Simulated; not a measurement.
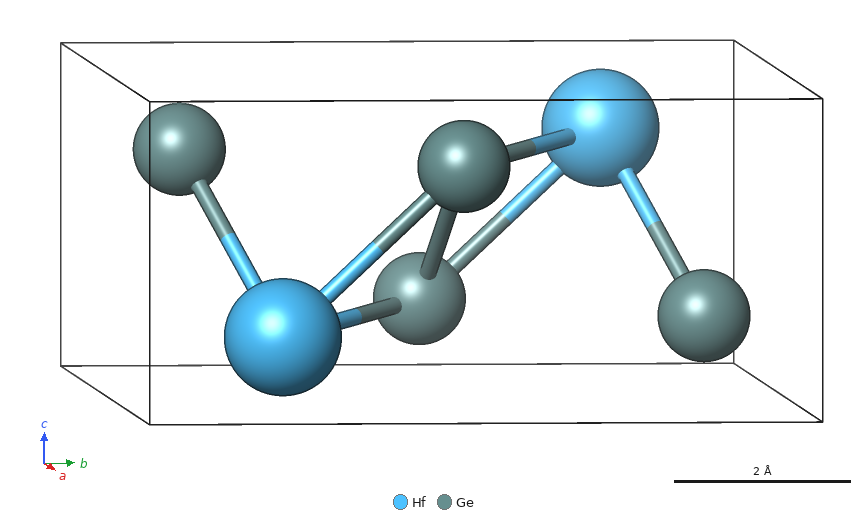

We look at a ball-and-stick model of the crystal slightly off an axis. The wireframe shows the simulation cell.

```
CELL_PARAMETERS angstrom
3.78710 0.00000 0.00000
1.89355 -7.44636 0.00000
0.00000 0.00000 -3.75177
ATOMIC_POSITIONS crystal
Hf 0.10600 0.78800 0.75000
Hf 0.89400 0.21200 0.25000
Ge 0.75000 0.50000 0.75000
Ge 0.25000 0.50000 0.25000
Ge 0.44100 0.11800 0.75000
Ge 0.55900 0.88200 0.25000
```

Run with DFT, PAW plane waves, PBE and these settings: plane waves up to 420 eV, the zone sampled with 8×8×8 points, Fermi-Dirac smearing of 0.1 eV, no spin polarisation.

> State the Bader charges by element.

Hf +1.38 e; Ge -0.85 to -0.53 e.

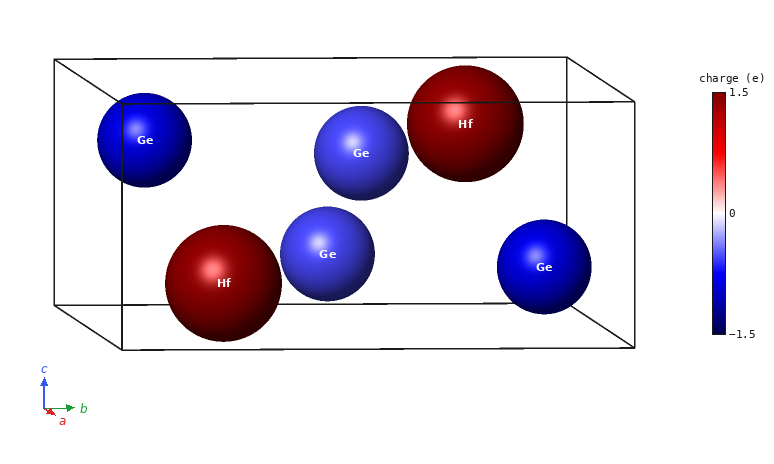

The atoms coloured by those charges.

Note that this is a structure as deposited in the Crystallography Open Database, scaled to 97.8 % of the listed volume, and that it hasn't been relaxed. It was run through an electronic-structure code as a DFT input.

Time and hardware: the run behind this (6 atoms in its input) needed 2.5 min of wall time on one thread of Intel Xeon Platinum 8259CL (Skylake/Cascade Lake), with a peak memory of 0.79 GiB. The host was shared, and the program was a development build.
